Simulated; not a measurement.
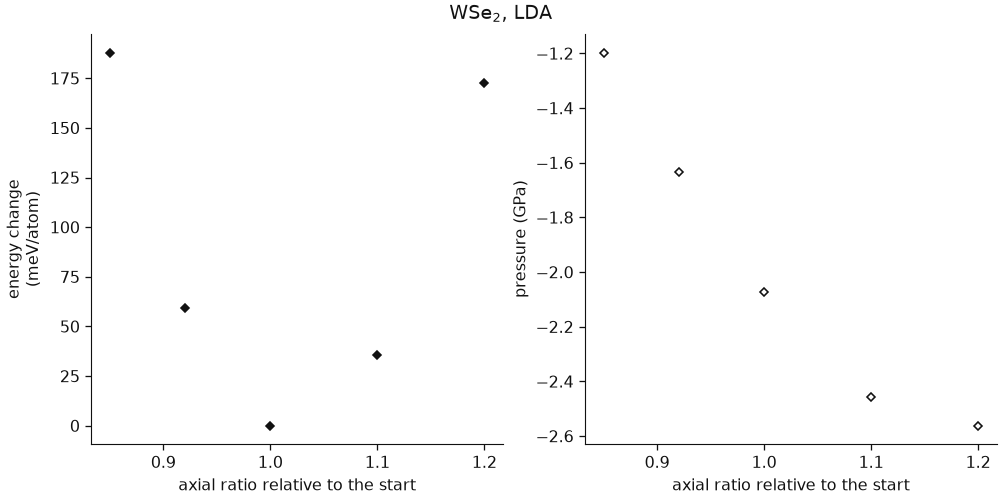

The figure shows the energy change and pressure against relative axial ratio for WSe₂, space group P-6m2 (No. 187).

Structure:
```xyz
3
Lattice="3.3179 0.0000 0.0000 -1.6590 2.8734 0.0000 0.0000 0.0000 16.6581" Properties=species:S:1:pos:R:3 pbc="T T T"
W     0.0000    0.0000    0.0000
Se    0.0000    1.9156    1.6623
Se    0.0000    1.9156   14.9959
```

Method: deformation of a crystal at fixed volume, lengths along the axis scaled against those across it, fractional coordinates fixed, by plane-wave density functional theory with PAW datasets, free energies less that of the undisturbed cell, pressure positive in compression; scalar-relativistic. Level: LDA, no spin polarisation.

wave cutoff 420 eV; k mesh 12×12×2; occupations Gaussian; smearing width 0.05 eV; k shift (0, 0, 0) (mesh steps); start as given; path axial; axis direction (0, 0, 1) (Cartesian unit vector).

At which relative axial ratio is the energy change least?

The lowest computed point is at relative axial ratio 1.00 (0 meV/atom).

What does the pressure do across the range?

It falls from −1.197 GPa at relative axial ratio 0.85 to −2.562 GPa at 1.20.

Keep in mind: gap closes along the scan on a mesh chosen for the insulator; reference crystal is not relaxed; the atomic fractions, and in a volume scan the shape, are frozen while scaling, which makes layered, chain and framework solids too stiff.

Time and hardware: 5 of the runs behind this (LDA single point; inputs of 3 atoms) took 12 to 17 s of wall time each (median 15 s), on one thread (processor not recorded). Launch command: `dft run input.yaml --threads 1 --pin off --max-ram 1228MiB --backend cpu --events-out ev --progress --plain --runs-dir out`. The program was a development build.
